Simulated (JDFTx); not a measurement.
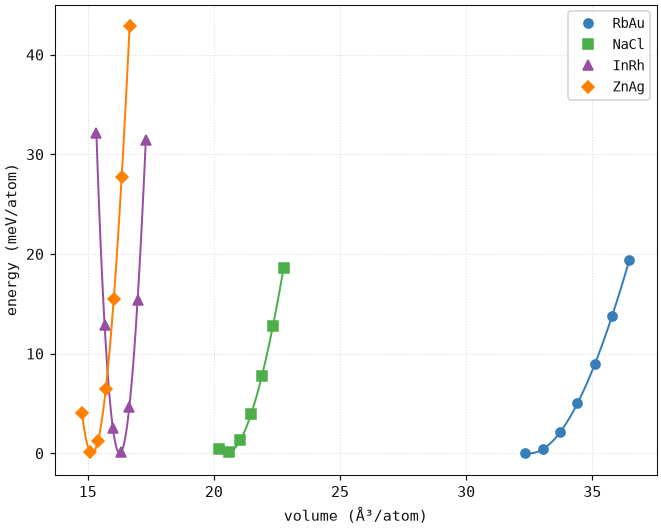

Energy against volume, with one curve for each compound, for InRh, NaCl, RbAu and ZnAg (all in space group Pm-3m (No. 221)).

Settings that differ: RbAu: density cutoff 8270 eV, wave cutoff 1030 eV, k mesh 7×7×7; NaCl: density cutoff 9580 eV, wave cutoff 1200 eV, k mesh 8×8×8; InRh: density cutoff 9580 eV, wave cutoff 1200 eV, k mesh 8×8×8; ZnAg: density cutoff 9140 eV, wave cutoff 1140 eV, k mesh 8×8×8.

The fitted equilibrium volumes, smallest first, are ZnAg 15.174, InRh 16.267, NaCl 20.485, RbAu 32.517 Å³/atom. The fitted bulk moduli, smallest first, are RbAu 16.3, NaCl 28.8, ZnAg 115.0, InRh 173.9 GPa.

How it was computed, with JDFTx 1.7.0 (patched build): plane-wave DFT, no spin polarisation; energies at scaled volumes of the given cell, shape and fractions fixed, counted from the fit's minimum, third-order Birch-Murnaghan fit. Level: PBEsol.

occupations Fermi–Dirac; smearing width 0.05 eV; potentials PseudoDojo SR PBEsol 0.4.1 standard.

Keep in mind: spin-orbit coupling left out, heavy elements (RbAu).
